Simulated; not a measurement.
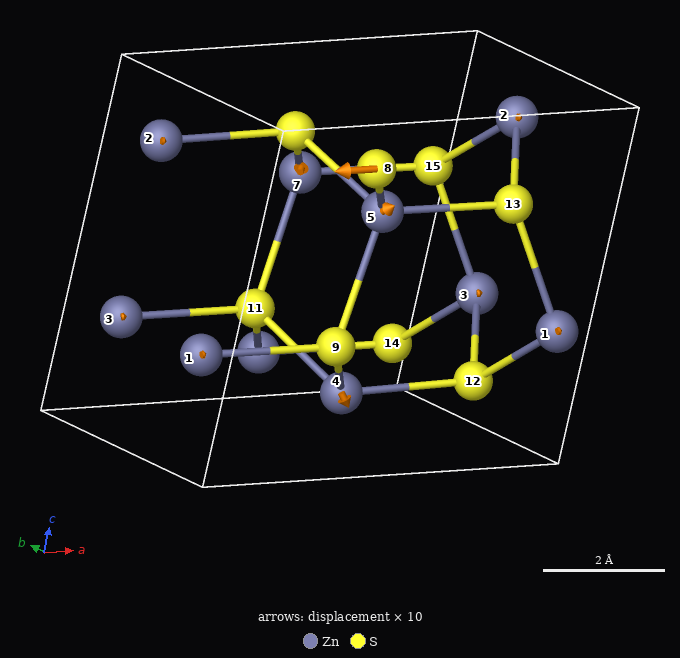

This is a relaxation of a defect cell of composition Zn₇S₈. The starting structure is drawn; orange arrows show the displacements, 10 times their true length.

The picture is a ball-and-stick view of the cell of the calculation, seen slightly off an axis.

Case: Zn vacancy (site b), charge +0, atoms relaxed at the host's cell, started again with a moment of 0 muB.

These are results of DFT PBE, scalar-relativistic, plane waves, PAW, not measurements. Set-up: plane-wave cutoff 420 eV; k-point mesh 2 × 2 × 2; occupations gaussian; smearing width 0.01 eV; no spin polarisation; atoms relaxed in a fixed cell; force threshold 0.025 eV/Å; at most 45 steps.

### Atoms of which element are displaced furthest, and by how much?

Sulfur: up to 0.075 Å, against 0.030 Å for zinc.

### Describe the change and its energy.

The energy falls by 12.1 meV per cell of the calculation in 2 geometry steps. Largest force component: 0.19 eV/Å at the start, 0.016 eV/Å at the end. The largest move is that of an S atom, 0.075 Å along −a. Largest moves by element: S 0.075 Å, Zn 0.030 Å. The lattice vectors keep their values. Some distances before and after: S–Zn 2.337 → 2.322 Å, S–Zn 2.381 → 2.395 Å, S–Zn 2.323 → 2.331 Å, S–Zn 2.371 → 2.377 Å. Among the angles between lasting bonds that change: S–Zn–S 111.8° → 114.8°, Zn–S–Zn 108.5° → 106.1°. The run took 5.3 s on 4 threads of Arm Neoverse V2, with other jobs on the host, peak memory 0.81 GiB.

Limits of the set-up: the k-point mesh may be coarse for a cell with partly filled bands; the periodic images lie only 6.3 Å apart, so the values are limited by the cell's size.
